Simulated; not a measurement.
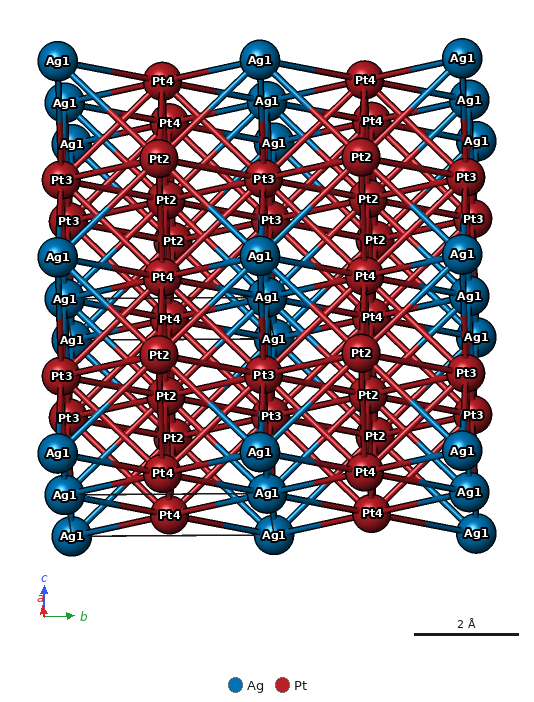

Fig. 1: The structure as given in the input (ball-and-stick view of the cell of the calculation, repeated 2 × 2 × 2, seen at an oblique angle; atoms are numbered from 1 in the order of the input). An atom can appear more than once, as a periodic image. Near neighbours in the periodic cell (some may lie outside the picture): Ag has 12 Pt at 2.74 to 2.76 Å; Pt has 4 Ag at 2.74 to 2.76 Å and 8 Pt at 2.74 to 2.76 Å.

**What a change does: band-structure calculation on AgPt₃**

System: AgPt₃ (P4/mmm, 4 atoms in the cell).
Method of the first run: DFT, LDA, all-electron LAPW, scalar-relativistic, no spin polarisation.

The structure derives from an entry of the Crystallography Open Database. Text and figures count atoms from 1; the logs count them from 0 in places.

## Input file, the first run
```yaml
crystal:
  lattice:
    - [3.9, 0.0, 0.0]
    - [0.0, 3.9, 0.0]
    - [0.0, 0.0, 3.861]
  atoms:
    - { symbol: Ag, position: [0.0, 0.0, 0.0] }
    - { symbol: Pt, position: [0.0, 0.5, 0.5] }
    - { symbol: Pt, position: [0.5, 0.0, 0.5] }
    - { symbol: Pt, position: [0.5, 0.5, 0.0] }
kpoints:
  mp_grid: { grid: [9, 9, 9] }
  band_path:
    path:
      - [0.0, 0.0, 0.0]
      - [0.0, 0.5, 0.0]
      - [0.5, 0.5, 0.0]
      - [0.0, 0.0, 0.0]
      - [0.0, 0.0, 0.5]
      - [0.0, 0.5, 0.5]
      - [0.5, 0.5, 0.5]
      - [0.0, 0.0, 0.5]
      - [0.0, 0.5, 0.0]
    npoints: 5
scf:
  occupations: { method: fermi_dirac, width: 0.08 }
hamiltonian:
  xc: lda
  pseudopotentials: { kind: all_electron, lapw: { basis_error: 0.0005 } }
output:
  forces: true
  stress: true
  eigenvalues: true
```

Command:
```bash
dft run input.yaml --threads 1 --pin off --max-ram 4096MiB --backend cpu --events-out ev --progress --plain --runs-dir out
```

Hardware: 1 thread of Arm Neoverse V2, 24 GiB of memory available, shared host.

## Output, shortened to warnings, some set-up lines, iterations and results (the first run)
```
Basis set: ecut = 297.5489850652561 eV, 723 PW (Γ), exchange–correlation at level 2
Symmetry: 16 space group operations
k-points: 75 of 729
Initial density: superposition of atomic densities (chi_scale 0.1, normalization cell, long waves kept (reshape's long-wave potential 0.00 eV rms))
[...]
SCF iter   1: F=—  HF=-1646563.877002 eV  |F-HF|=—  |Δ(HF+E_count)|=         —  Δρ=3.02e-2  dr2=2.84e-1  ethr=1.83e-4  ⟨swp⟩=2.9  Hψ=43221  notcnv=0
SCF iter   2: F=—  HF=-1646562.573615 eV  |F-HF|=—  |Δ(HF+E_count)|=    1.30e0  Δρ=6.39e-3  dr2=1.77e-2  ethr=1.14e-5  ⟨swp⟩=2.0  Hψ=35807  notcnv=0
SCF iter   3: F=—  HF=-1646562.442407 eV  |F-HF|=—  |Δ(HF+E_count)|=   1.31e-1  Δρ=8.22e-3  dr2=4.85e-2  ethr=1.14e-5  ⟨swp⟩=2.0  Hψ=20366  notcnv=0
SCF iter   4: F=—  HF=-1646562.423558 eV  |F-HF|=—  |Δ(HF+E_count)|=         —  Δρ=5.02e-3  dr2=1.39e-2  ethr=1.14e-5  ⟨swp⟩=2.0  Hψ=19988  notcnv=0
SCF iter   5: F=—  HF=-1646562.419643 eV  |F-HF|=—  |Δ(HF+E_count)|=   3.91e-3  Δρ=3.24e-3  dr2=9.10e-3  ethr=8.94e-6  ⟨swp⟩=2.0  Hψ=18882  notcnv=0
SCF iter   6: F=—  HF=-1646562.419011 eV  |F-HF|=—  |Δ(HF+E_count)|=   6.33e-4  Δρ=1.54e-3  dr2=2.15e-3  ethr=5.87e-6  ⟨swp⟩=2.0  Hψ=19754  notcnv=0
SCF iter   7: F=—  HF=-1646562.418931 eV  |F-HF|=—  |Δ(HF+E_count)|=   7.99e-5  Δρ=4.74e-4  dr2=2.49e-4  ethr=1.39e-6  ⟨swp⟩=2.0  Hψ=20362  notcnv=0
SCF iter   8: F=—  HF=-1646562.418857 eV  |F-HF|=—  |Δ(HF+E_count)|=   7.41e-5  Δρ=3.31e-4  dr2=9.08e-5  ethr=1.60e-7  ⟨swp⟩=2.0  Hψ=20362  notcnv=0
SCF iter   9: F=—  HF=-1646562.418837 eV  |F-HF|=—  |Δ(HF+E_count)|=   2.00e-5  Δρ=1.75e-4  dr2=2.60e-5  ethr=5.86e-8  ⟨swp⟩=2.0  Hψ=20362  notcnv=0
SCF iter  10: F=—  HF=-1646562.418834 eV  |F-HF|=—  |Δ(HF+E_count)|=   2.61e-6  Δρ=5.53e-5  dr2=4.04e-6  ethr=1.68e-8  ⟨swp⟩=2.0  Hψ=20362  notcnv=0
SCF iter  11: F=—  HF=-1646562.418833 eV  |F-HF|=—  |Δ(HF+E_count)|=   8.81e-7  Δρ=1.61e-5  dr2=1.73e-7  ethr=2.61e-9  ⟨swp⟩=2.0  Hψ=20362  notcnv=0
SCF iter  12: F=—  HF=-1646562.418833 eV  |F-HF|=—  |Δ(HF+E_count)|=   3.80e-8  Δρ=4.91e-6  dr2=2.55e-8  ethr=1.12e-10  ⟨swp⟩=2.0  Hψ=20362  notcnv=0
SCF iter  13: F=-1646562.418833 eV  HF=-1646562.418833 eV  |F-HF|=6.29e-9  |Δ(HF+E_count)|=   1.08e-7  Δρ=2.42e-6  dr2=2.90e-9  ethr=2.00e-11 (applied; sched 1.65e-11)  …
SCF 1 converged in 13 iterations: F = -1646562.418833 eV  dr2 = 2.90e-9
NSCF: frozen V_eff on 41 k-points
SCF converged after 13 iterations
Free energy (F): -1646562.418833 eV
Harris-Foulkes:  -1646562.418833 eV  (|F-HF|=6.29e-9)
Internal energy: -1646562.350672 eV  (E = F + TS)
E sigma→0 (E₀):  -1646562.384753 eV
Entropy (-TS):   -0.068161 eV (-17.040 meV/atom)
Fermi energy:    27.420669 eV
--- Per-component energies (eV) ---
  E_band       = -13398.926281
  E_kinetic    = 1856325.460549
  E_xc         = -32176.813064
  E_electrostatic = -3470710.998157  (all electrons and nuclei)
  E_smearing   = -0.068161  (= −TS)
  E_closure    = 0.000000  (closes the sum)
  E_atoms      = -1646536.054429  (free atoms, spherical and without spin; not in F)
  Σ components = -1646562.418833   (vs F -1646562.418833, Δ=0.00e0)
  Basis errors (estimates in eV, not in F): energy 1.1e-4 per atom: plane waves 8.5e-5 (4.3e-5 summed), levels above the bands 2.4e-100, relativity 4.7e-9, radial functions 2.0e-5, core shells 1.5e-7; eigenvalues (radial functions only) 5.9e-7; not estimated: angular momenta, meshes, grids; target …
--- Forces (eV/Å), atoms counted from 1 ---
  atom   1  Ag     0.00000000     0.00000000     0.00000000
  atom   2  Pt    -0.00000000     0.00000000     0.00000000
  atom   3  Pt    -0.00000000    -0.00000000     0.00000000
  atom   4  Pt     0.00000000    -0.00000000     0.00000000
  max |Σ_I F_I| component: 2.78e-29 eV/Å
--- Stress (GPa, compression-positive) ---
        4.763278      -0.000000      -0.000000
       -0.000000       4.763278      -0.000000
       -0.000000      -0.000000       5.913290
  P = ⅓ Tr σ = 5.1466 GPa (51.466 kbar)
```

The second run used a changed input.

## The two runs side by side

```tsv
quantity	the first run	the second run
outcome	converged	converged
free energy per atom (eV)	−411640.6047	−411640.5975
energy per atom, smearing taken to zero (eV)	−411640.5962	−411640.5891
pressure (GPa)	5.15	8.19
volume per atom (Å³)	14.68	14.53
largest force (eV/Å)	0.000	0.000
SCF iterations	13	13
irreducible k-points	75	75
plane waves at Γ	723	723
wall time (shared host)	3.9 min	3.9 min
```

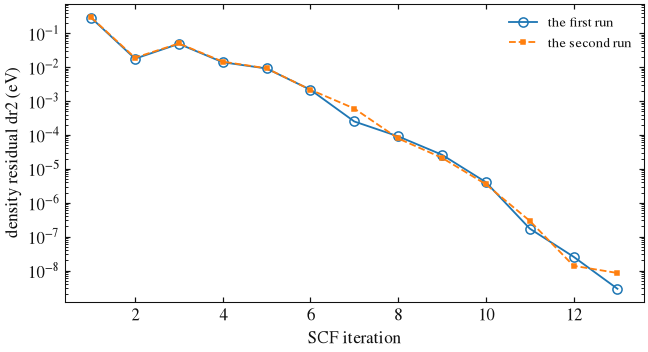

Fig. 2: Convergence of the two runs: density residual dr2 against the SCF iteration. The first run takes 13 iterations in all, and the second run takes 13.

What was changed in the input?

The change (lines with − go, lines with + come):
```diff
-    - [0.0, 0.0, 3.861]
+    - [0.0, 0.0, 3.822]
```

With the same functional and potentials, the second run lies 7.2 meV per atom higher. The pressure goes from 5.15 to 8.19 GPa. The volume per atom goes from 14.68 to 14.53 Å³. The number of SCF iterations is the same.

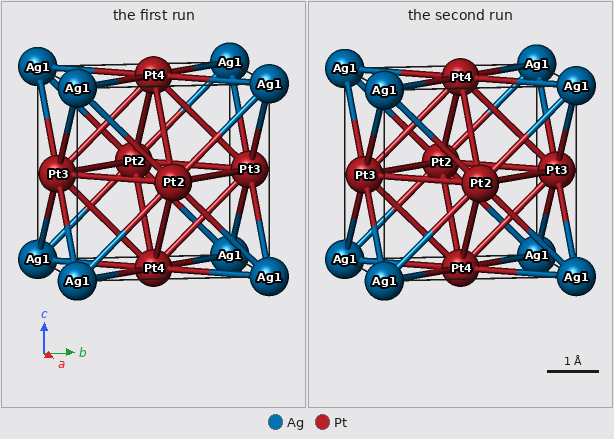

Fig. 3: The two input geometries at one scale (ball-and-stick view of the cell of the calculation, seen slightly off an axis). No atom moves by more than 0.005 Å relative to the cell. The volume changes by −1.0 %, with a = b stay at 3.900 Å, c 3.861 → 3.822 Å (−1.0 %). Among the contacts that change: Pt2–Pt4 2.744 → 2.730 Å, Ag1–Pt2 2.744 → 2.730 Å.

## Output, shortened to warnings, some set-up lines, iterations and results (the second run)
```
Basis set: ecut = 301.06488413008947 eV, 723 PW (Γ), exchange–correlation at level 2
Symmetry: 16 space group operations
k-points: 75 of 729
Initial density: superposition of atomic densities (chi_scale 0.1, normalization cell, long waves kept (reshape's long-wave potential 0.00 eV rms))
[...]
SCF iter   1: F=—  HF=-1646563.838146 eV  |F-HF|=—  |Δ(HF+E_count)|=         —  Δρ=3.08e-2  dr2=2.92e-1  ethr=1.88e-4  ⟨swp⟩=2.9  Hψ=43205  notcnv=0
SCF iter   2: F=—  HF=-1646562.541258 eV  |F-HF|=—  |Δ(HF+E_count)|=    1.30e0  Δρ=6.68e-3  dr2=1.89e-2  ethr=1.22e-5  ⟨swp⟩=2.0  Hψ=35794  notcnv=0
SCF iter   3: F=—  HF=-1646562.413913 eV  |F-HF|=—  |Δ(HF+E_count)|=   1.27e-1  Δρ=8.41e-3  dr2=4.99e-2  ethr=1.22e-5  ⟨swp⟩=2.0  Hψ=20364  notcnv=0
SCF iter   4: F=—  HF=-1646562.394724 eV  |F-HF|=—  |Δ(HF+E_count)|=         —  Δρ=5.16e-3  dr2=1.45e-2  ethr=1.22e-5  ⟨swp⟩=2.0  Hψ=19985  notcnv=0
SCF iter   5: F=—  HF=-1646562.390747 eV  |F-HF|=—  |Δ(HF+E_count)|=   3.98e-3  Δρ=3.29e-3  dr2=9.20e-3  ethr=9.34e-6  ⟨swp⟩=2.0  Hψ=18883  notcnv=0
SCF iter   6: F=—  HF=-1646562.390120 eV  |F-HF|=—  |Δ(HF+E_count)|=   6.27e-4  Δρ=1.56e-3  dr2=2.15e-3  ethr=5.94e-6  ⟨swp⟩=2.0  Hψ=19822  notcnv=0
SCF iter   7: F=—  HF=-1646562.390231 eV  |F-HF|=—  |Δ(HF+E_count)|=   1.11e-4  Δρ=7.25e-4  dr2=6.01e-4  ethr=1.38e-6  ⟨swp⟩=2.0  Hψ=20362  notcnv=0
SCF iter   8: F=—  HF=-1646562.389944 eV  |F-HF|=—  |Δ(HF+E_count)|=   2.88e-4  Δρ=3.57e-4  dr2=7.88e-5  ethr=3.88e-7  ⟨swp⟩=2.0  Hψ=20361  notcnv=0
SCF iter   9: F=—  HF=-1646562.389937 eV  |F-HF|=—  |Δ(HF+E_count)|=   6.68e-6  Δρ=1.60e-4  dr2=2.11e-5  ethr=5.08e-8  ⟨swp⟩=2.0  Hψ=20362  notcnv=0
SCF iter  10: F=—  HF=-1646562.389935 eV  |F-HF|=—  |Δ(HF+E_count)|=   1.46e-6  Δρ=5.47e-5  dr2=3.51e-6  ethr=1.36e-8  ⟨swp⟩=2.0  Hψ=20362  notcnv=0
SCF iter  11: F=—  HF=-1646562.389935 eV  |F-HF|=—  |Δ(HF+E_count)|=   7.68e-7  Δρ=2.06e-5  dr2=2.93e-7  ethr=2.26e-9  ⟨swp⟩=2.0  Hψ=20362  notcnv=0
SCF iter  12: F=—  HF=-1646562.389935 eV  |F-HF|=—  |Δ(HF+E_count)|=   3.07e-8  Δρ=5.25e-6  dr2=1.38e-8  ethr=1.89e-10  ⟨swp⟩=2.0  Hψ=20362  notcnv=0
SCF iter  13: F=-1646562.389935 eV  HF=-1646562.389935 eV  |F-HF|=3.77e-8  |Δ(HF+E_count)|=   3.75e-8  Δρ=4.13e-6  dr2=8.47e-9  ethr=1.98e-11 (applied; sched 8.92e-12)  …
SCF 1 converged in 13 iterations: F = -1646562.389935 eV  dr2 = 8.47e-9
NSCF: frozen V_eff on 41 k-points
SCF converged after 13 iterations
Free energy (F): -1646562.389935 eV
Harris-Foulkes:  -1646562.389935 eV  (|F-HF|=3.77e-8)
Internal energy: -1646562.322519 eV  (E = F + TS)
E sigma→0 (E₀):  -1646562.356227 eV
Entropy (-TS):   -0.067415 eV (-16.854 meV/atom)
Fermi energy:    27.779952 eV
--- Per-component energies (eV) ---
  E_band       = -13348.960542
  E_kinetic    = 1856328.894115
  E_xc         = -32177.507274
  E_electrostatic = -3470713.709360  (all electrons and nuclei)
  E_smearing   = -0.067415  (= −TS)
  E_closure    = 0.000000  (closes the sum)
  E_atoms      = -1646536.054429  (free atoms, spherical and without spin; not in F)
  Σ components = -1646562.389935   (vs F -1646562.389935, Δ=0.00e0)
  Basis errors (estimates in eV, not in F): energy 1.1e-4 per atom: plane waves 8.5e-5 (4.3e-5 summed), levels above the bands 3.8e-101, relativity 5.1e-9, radial functions 2.0e-5, core shells 1.7e-7; eigenvalues (radial functions only) 5.6e-7; not estimated: angular momenta, meshes, grids; target …
--- Forces (eV/Å), atoms counted from 1 ---
  atom   1  Ag     0.00000000     0.00000000     0.00000000
  atom   2  Pt    -0.00000000     0.00000000     0.00000000
  atom   3  Pt    -0.00000000    -0.00000000     0.00000000
  atom   4  Pt     0.00000000    -0.00000000     0.00000000
  max |Σ_I F_I| component: 2.84e-29 eV/Å
--- Stress (GPa, compression-positive) ---
        7.410621      -0.000000      -0.000000
       -0.000000       7.410621      -0.000000
       -0.000000      -0.000000       9.734848
  P = ⅓ Tr σ = 8.1854 GPa (81.854 kbar)
```

For both runs: Spin–orbit coupling is left out, which matters for Pt. For the first run: The cell is under a pressure of 5.1 GPa at this level, so it is not at its equilibrium volume. For the second run: The cell is under a pressure of 8.2 GPa at this level, so it is not at its equilibrium volume.
